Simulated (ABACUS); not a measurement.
Band-structure run, with input and output: Cs

System: Cs (Im-3m, 1 atom in the cell).
Method: Kohn-Sham DFT of a periodic cell, r2SCAN, SG15 ONCV 1.2 PBE, no spin polarisation (ABACUS 3.10.1).

The structure derives from a Materials Project entry. It belongs to a series of runs on one base structure; here: bands on the converged density.

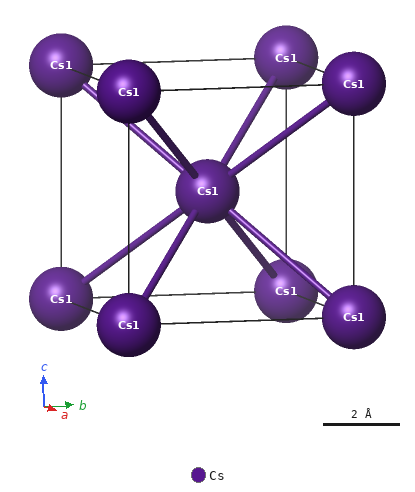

The structure as given in the input (ball-and-stick view of the cell 2 times as large as that of the calculation, set on its symmetry axes, seen slightly off an axis; atoms are numbered from 1 in the order of the input). Near neighbours in the crystal (not all of them lie inside the picture): Cs has 8 Cs at 5.42 Å.

**Input file**
```
INPUT_PARAMETERS
suffix              Cs
calculation         nscf
basis_type          pw
pseudo_dir          ./
symmetry            -1
dft_functional      MGGA_X_R2SCAN+MGGA_C_R2SCAN
ecutwfc             69.0
pseudo_rcut         10
nspin               1
nbands              15
ks_solver           dav
smearing_method     fd
smearing_sigma      0.00367493
scf_thr             1e-08
scf_nmax            100
mixing_type         broyden
mixing_beta         0.7
mixing_tau          1
init_chg            file
pw_diag_thr         1e-07
out_band            1
kpar                4
```

**File STRU**
```
ATOMIC_SPECIES
Cs 132.9055 Cs_ONCV_PBE-1.2.upf

LATTICE_CONSTANT
1.8897261246

LATTICE_VECTORS
5.4186604400 0.0000000000 0.0000000000
-1.8062201463 5.1087620562 0.0000000000
-1.8062201463 -2.5543810273 4.4243177231

ATOMIC_POSITIONS
Direct

Cs
0.0
1
0.0000000000 0.0000000000 0.0000000000 1 1 1
```

**File KPT**
```
K_POINTS
8
Line
0.00000000 0.00000000 0.00000000 10 // G
0.50000000 -0.50000000 0.50000000 10 // H
0.00000000 0.00000000 0.50000000 10 // N
0.00000000 0.00000000 0.00000000 10 // G
0.25000000 0.25000000 0.25000000 10 // P
0.50000000 -0.50000000 0.50000000 1 // H
0.25000000 0.25000000 0.25000000 10 // P
0.00000000 0.00000000 0.50000000 1 // N
```

Hardware: 4 threads of AMD EPYC (Zen 4), 16 GiB of memory available, shared host.

Command:
```bash
OMP_NUM_THREADS=1 mpirun -np 4 abacus > log
```

**What the program printed**
```
ABACUS v3.10.1

               Atomic-orbital Based Ab-initio Computation at UStc

 ------------------------------------------------------------------------------------

 READING GENERAL INFORMATION
                           global_out_dir = OUT.Cs/
                           global_in_card = INPUT
                               pseudo_dir = ./
                              orbital_dir =
                                    DSIZE = 4
                                    GSIZE = 1

 READING UNITCELL INFORMATION
                                    ntype = 1
                  lattice constant (Bohr) = 1.88973
              lattice constant (Angstrom) = 1

 READING ATOM TYPE 1
                               atom label = Cs
                      L=0, number of zeta = 1
                      L=1, number of zeta = 1
                      L=2, number of zeta = 1
             number of atom for this type = 1

                        TOTAL ATOM NUMBER = 1
DIRECT COORDINATES
    atom                   x                   y                   z     mag                  vx                  vy                  vz
taud_Cs1            0.0000000000        0.0000000000        0.0000000000  0.0000        0.0000000000        0.0000000000        0.0000000000

                          Volume (Bohr^3) = 826.515
                             Volume (A^3) = 122.477

 Lattice vectors: (Cartesian coordinate: in unit of a_0)
             +5.41866                  +0                  +0
             -1.80622            +5.10876                  +0
             -1.80622            -2.55438            +4.42432
 Reciprocal vectors: (Cartesian coordinate: in unit of 2 pi/a_0)
            +0.184547          +0.0652474           +0.113012
                   -0           +0.195742           +0.113012
                   +0                  -0           +0.226024
 The esolver type has been set to : ksdft_pw

                PAO radial cut off (Bohr) = 10

 Read in pseudopotential file is Cs_ONCV_PBE-1.2.upf
                     pseudopotential type = NC
          exchange-correlation functional = PBE
                 nonlocal core correction = 0
                        valence electrons = 9
                                     lmax = 2
                           number of zeta = 0
                     number of projectors = 6
                           L of projector = 0
                           L of projector = 0
                           L of projector = 1
                           L of projector = 1
                           L of projector = 2
                           L of projector = 2
 XC functional updated to : MGGA_X_R2SCAN+MGGA_C_R2SCAN
          exchange-correlation functional = MGGA_X_R2SCAN+MGGA_C_R2SCAN
     initial pseudo atomic orbital number = 0

 SETUP THE ELECTRONS NUMBER
            electron number of element Cs = 9
      total electron number of element Cs = 9
            AUTOSET number of electrons:  = 9
                           occupied bands = 5
                                   NBANDS = 15
                                   NLOCAL = 9

%%%%%%%%%%%%%%%%%%%%%%%%%%%%%%%%%%%%%%%%%%%%%%%%%%%%%%%%%%%%%%%%%%%%%%%%%%%%%%%%%%%%%%%%%%%%%%%%%%%%%%%%%%
 Warning: the number of valence electrons in pseudopotential > 1 for Cs: [Xe] 6s1
 Pseudopotentials with additional electrons can yield (more) accurate outcomes, but may be less efficient.
 If you're confident that your chosen pseudopotential is appropriate, you can safely ignore this warning.
%%%%%%%%%%%%%%%%%%%%%%%%%%%%%%%%%%%%%%%%%%%%%%%%%%%%%%%%%%%%%%%%%%%%%%%%%%%%%%%%%%%%%%%%%%%%%%%%%%%%%%%%%%

 SETUP THE PLANE WAVE BASIS
 energy cutoff for charge/potential (unit:Ry) = 276
            fft grid for charge/potential = [ 60, 60, 60 ]
                        fft grid division = [ 1, 1, 1 ]
        big fft grid for charge/potential = [ 60, 60, 60 ]
                                     nbxx = 216000
                                     nrxx = 216000

 SETUP PLANE WAVES FOR CHARGE/POTENTIAL
                    number of plane waves = 63859
                         number of sticks = 2171

 PARALLEL PW FOR CHARGE/POTENTIAL
     PROC   COLUMNS(POT)             PW
        1           2171          63859
 --------------- sum -------------------
        1           2171          63859
                            number of |g| = 504
                                  max |g| = 24.9303
                                  min |g| = 0

----------- Double Check Mixing Parameters Begin ------------
mixing_type: broyden
mixing_beta: 0.7
mixing_gg0: 1
mixing_gg0_min: 0.1
mixing_ndim: 8
----------- Double Check Mixing Parameters End ------------

 SETUP K-POINTS
                                    nspin = 1
                                   nkstot = 62
K-POINTS DIRECT COORDINATES
 KPOINTS    DIRECT_X    DIRECT_Y    DIRECT_Z  WEIGHT
       1  0.00000000  0.00000000  0.00000000  1.0000
       2  0.05000000 -0.05000000  0.05000000  1.0000
       3  0.10000000 -0.10000000  0.10000000  1.0000
       4  0.15000000 -0.15000000  0.15000000  1.0000
       5  0.20000000 -0.20000000  0.20000000  1.0000
       6  0.25000000 -0.25000000  0.25000000  1.0000
       7  0.30000000 -0.30000000  0.30000000  1.0000
       8  0.35000000 -0.35000000  0.35000000  1.0000
       9  0.40000000 -0.40000000  0.40000000  1.0000
      10  0.45000000 -0.45000000  0.45000000  1.0000
      11  0.50000000 -0.50000000  0.50000000  1.0000
      12  0.45000000 -0.45000000  0.50000000  1.0000
      13  0.40000000 -0.40000000  0.50000000  1.0000
      14  0.35000000 -0.35000000  0.50000000  1.0000
      15  0.30000000 -0.30000000  0.50000000  1.0000
      16  0.25000000 -0.25000000  0.50000000  1.0000
      17  0.20000000 -0.20000000  0.50000000  1.0000
      18  0.15000000 -0.15000000  0.50000000  1.0000
      19  0.10000000 -0.10000000  0.50000000  1.0000
      20  0.05000000 -0.05000000  0.50000000  1.0000
      21  0.00000000  0.00000000  0.50000000  1.0000
      22  0.00000000  0.00000000  0.45000000  1.0000
      23  0.00000000  0.00000000  0.40000000  1.0000
      24  0.00000000  0.00000000  0.35000000  1.0000
      25  0.00000000  0.00000000  0.30000000  1.0000
      26  0.00000000  0.00000000  0.25000000  1.0000
      27  0.00000000  0.00000000  0.20000000  1.0000
      28  0.00000000  0.00000000  0.15000000  1.0000
      29  0.00000000  0.00000000  0.10000000  1.0000
      30  0.00000000  0.00000000  0.05000000  1.0000
[... 32 further k points ...]

           k-point number in this process = 16
       minimum distributed K point number = 15

[... K-POINTS CARTESIAN COORDINATES: 16 rows ...]

[... K-POINTS DIRECT COORDINATES: 16 rows ...]

 SETUP PLANE WAVES FOR WAVE FUNCTIONS
     energy cutoff for wavefunc (unit:Ry) = 69
              fft grid for wave functions = [ 60, 60, 60 ]
                    number of plane waves = 9693
                         number of sticks = 619

 PARALLEL PW FOR WAVE FUNCTIONS
     PROC   COLUMNS(POT)             PW
        1            619           9693
 --------------- sum -------------------
        1            619           9693

 SETUP NONLOCAL PSEUDOPOTENTIALS IN PLANE WAVE BASIS
 Cs non-local projectors:
 projector 1 L=0
 projector 2 L=0
 projector 3 L=1
 projector 4 L=1
 projector 5 L=2
 projector 6 L=2
      TOTAL NUMBER OF NONLOCAL PROJECTORS = 18

 Init Non-Local PseudoPotential table :
 Init Non-Local-Pseudopotential done.

                                     npwx = 8031

 -------------------------------------------
 NONSELF-CONSISTENT
 -------------------------------------------
                                 init_chg = file
 try to read charge from file
 Read in the charge density: OUT.Cs//Cs-CHARGE-DENSITY.restart
 try to read kinetic energy density from file
 Read in the kinetic energy density: OUT.Cs//Cs-TAU-DENSITY.restart

 PW ALGORITHM --------------- ION=   1  ELEC=   1--------------------------------

 k(1/62) Iter steps (avg)=31 threshold=1e-07
 k(2/62) Iter steps (avg)=30 threshold=1e-07

 k(3/62) Iter steps (avg)=21 threshold=1e-07
 k(4/62) Iter steps (avg)=22 threshold=1e-07
 k(5/62) Iter steps (avg)=25 threshold=1e-07
 k(6/62) Iter steps (avg)=24 threshold=1e-07
 k(7/62) Iter steps (avg)=26 threshold=1e-07
 k(8/62) Iter steps (avg)=22 threshold=1e-07
 k(9/62) Iter steps (avg)=24 threshold=1e-07
 k(10/62) Iter steps (avg)=28 threshold=1e-07
 k(11/62) Iter steps (avg)=30 threshold=1e-07
 k(12/62) Iter steps (avg)=29 threshold=1e-07
 k(13/62) Iter steps (avg)=27 threshold=1e-07
 k(14/62) Iter steps (avg)=25 threshold=1e-07
 k(15/62) Iter steps (avg)=21 threshold=1e-07
 k(16/62) Iter steps (avg)=23 threshold=1e-07
[... levels at 16 k points of this process ...]

 Density error is 0.00000000000
                          Error Threshold = 1.00000000000e-07
----------------------------------------------------------
     Energy           Rydberg                 eV
----------------------------------------------------------
 E_KohnSham     -40.4151814469       -549.8767533820
 E_KS(sigma->0) -40.4149107815       -549.8730707902
 E_Harris       -40.4151814469       -549.8767533820
 E_band         -7.3093486986        -99.4487909700
 E_one_elec     -19.5345030230       -265.7805487116
 E_Hartree      10.3478557894        140.7898008184
 E_xc           -6.2972762598        -85.6788390132
 E_Ewald        -24.9307166227       -339.1998012920
 E_entropy(-TS) -0.0005413308        -0.0073651837
 E_descf        0.0000000000         0.0000000000
 E_exx          0.0000000000         0.0000000000
 E_Fermi        0.1725938031         2.3482591610
----------------------------------------------------------

 charge density convergence is achieved
 final etot is -549.87675338 eV
 EFERMI = 2.3482591610 eV

 STATE ENERGY(eV) AND OCCUPATIONS    NSPIN == 1
 1/16 kpoint (Cartesian) = 0.0000 0.0000 0.0000 (8007 pws)
       1       -22.8897      0.0322581
       2       -9.11604      0.0322581
       3       -9.11604      0.0322581
       4       -9.11604      0.0322581
       5       0.333232      0.0322581
       6        4.84265    6.96001e-24
       7        4.84265    6.96001e-24
       8        4.84265    6.96001e-24
       9        5.67851    3.82303e-31
      10        5.67851    3.82303e-31
      11        7.62425    4.80799e-48
      12        7.62425    4.80799e-48
      13        7.62425    4.80799e-48
      14        11.0060    2.03348e-77
      15        11.0060    2.03346e-77

 2/16 kpoint (Cartesian) = 0.0092274 -0.0065247 0.011301 (7991 pws)
       1       -22.8894      0.0322581
       2       -9.11992      0.0322581
       3       -9.11784      0.0322581
       4       -9.11784      0.0322581
       5       0.388557      0.0322581
       6        4.79476    1.81401e-23
       7        4.79476    1.81400e-23
       8        4.87345    3.75936e-24
       9        5.47767    2.12278e-29
      10        5.72777    1.42736e-31
      11        7.76621    2.81109e-49
      12        7.76621    2.81109e-49
      13        7.84219    6.15082e-50
      14        9.97958    1.67435e-68
      15        10.9300    9.30843e-77

 3/16 kpoint (Cartesian) = 0.018455 -0.013049 0.022602 (8031 pws)
       1       -22.8887      0.0322581
       2       -9.13060      0.0322581
       3       -9.12312      0.0322581
       4       -9.12312      0.0322581
       5       0.551447      0.0322581
       6        4.68405    1.66045e-22
       7        4.68405    1.66045e-22
       8        4.96511    6.01130e-25
       9        5.04596    1.19309e-25
      10        5.86791    8.65643e-33
      11        8.15539    1.17103e-52
      12        8.15539    1.17103e-52
      13        8.31144    5.16519e-54
      14        8.89384    4.51265e-59
      15        10.6920    1.08649e-74

 4/16 kpoint (Cartesian) = 0.027682 -0.019574 0.033904 (8011 pws)
       1       -22.8876      0.0322581
       2       -9.14552      0.0322581
       3       -9.13144      0.0322581
       4       -9.13144      0.0322581
       5       0.812768      0.0322581
       6        4.56826    1.68250e-21
       7        4.57084    1.59786e-21
       8        4.57084    1.59785e-21
       9        5.11532    2.98002e-26
      10        6.05954    1.87430e-34
      11        7.93904    8.86575e-51
      12        8.71361    1.65905e-57
      13        8.71361    1.65905e-57
      14        8.81484    2.19088e-58
      15        10.3004    2.73752e-71

 5/16 kpoint (Cartesian) = 0.036909 -0.026099 0.045205 (8028 pws)
       1       -22.8862      0.0322581
       2       -9.16142      0.0322581
       3       -9.14210      0.0322581
       4       -9.14210      0.0322581
       5        1.15727      0.0322581
       6        4.11583    1.43134e-17
       7        4.49910    6.70969e-21
       8        4.49910    6.70969e-21
       9        5.31972    4.99912e-28
      10        6.11983    5.61337e-35
      11        7.32751    1.81707e-45
      12        9.25551    3.25872e-62
      13        9.25551    3.25871e-62
      14        9.25753    3.12930e-62
      15        9.92691    4.80056e-68

 6/16 kpoint (Cartesian) = 0.046137 -0.032624 0.056506 (8012 pws)
       1       -22.8848      0.0322581
       2       -9.17536      0.0322581
       3       -9.15417      0.0322581
       4       -9.15417      0.0322581
       5        1.56197      0.0322581
       6        3.71564    4.28254e-14
       7        4.49163    7.79066e-21
       8        4.49163    7.79066e-21
       9        5.57086    3.29231e-30
      10        5.74123    1.09056e-31
      11        7.36823    8.04861e-46
      12        8.98675    7.03694e-60
      13        8.98675    7.03693e-60
      14        9.61899    2.26889e-65
      15        10.3880    4.74844e-72

[... levels at 10 further k points ...]

 --------------------------------------------
 !FINAL_ETOT_IS -549.8767533820291 eV
 --------------------------------------------

 Output bands in file: OUT.Cs/BANDS_1.dat
```

**Standard output**
```
ABACUS v3.10.1

               Atomic-orbital Based Ab-initio Computation at UStc

 dft_functional readin is: MGGA_X_R2SCAN+MGGA_C_R2SCAN
 dft_functional in pseudopot file is: PBE
 Please make sure this is what you need

%%%%%%%%%%%%%%%%%%%%%%%%%%%%%%%%%%%%%%%%%%%%%%%%%%%%%%%%%%%%%%%%%%%%%%%%%%%%%%%%%%%%%%%%%%%%%%%%%%%%%%%%%
 Warning: the number of valence electrons in pseudopotential > 1 for Cs: [Xe] 6s1
 Pseudopotentials with additional electrons can yield (more) accurate outcomes, but may be less efficient.
 If you're confident that your chosen pseudopotential is appropriate, you can safely ignore this warning.
%%%%%%%%%%%%%%%%%%%%%%%%%%%%%%%%%%%%%%%%%%%%%%%%%%%%%%%%%%%%%%%%%%%%%%%%%%%%%%%%%%%%%%%%%%%%%%%%%%%%%%%%%

 UNIFORM GRID DIM        : 60 * 60 * 60
 UNIFORM GRID DIM(BIG)   : 60 * 60 * 60
func,idMGGA_X_R2SCAN 497
func,idMGGA_C_R2SCAN 498
 ---------------------------------------------------------
 ---------------------------------------------------------
 SPIN    KPOINTS         PROCESSORS  THREADS
 1       62              4           4
 ---------------------------------------------------------
 Use plane wave basis
 ---------------------------------------------------------
 ELEMENT NATOM       XC
 Cs      1
 ---------------------------------------------------------
 Initial plane wave basis and FFT box
 ---------------------------------------------------------
 -------------------------------------------
 NONSELF-CONSISTENT :
 -------------------------------------------
 START CHARGE      : file
 ITER       ETOT/eV          EDIFF/eV         DRHO         DKIN     TIME/s
 DA1     -5.49876753e+02   0.00000000e+00   0.0000e+00   0.0000e+00  46.14
```

**Key numbers**

| quantity | value |
| --- | --- |
| outcome | converged |
| space group (tolerance 0.01 Å) | Im-3m (229) |
| electrons treated | 9 |
| Fermi energy of the self-consistent step | 2.071 eV |
| wall time | 47 s (CPU time 3.1 min) |
| peak memory | 0.64 GiB |
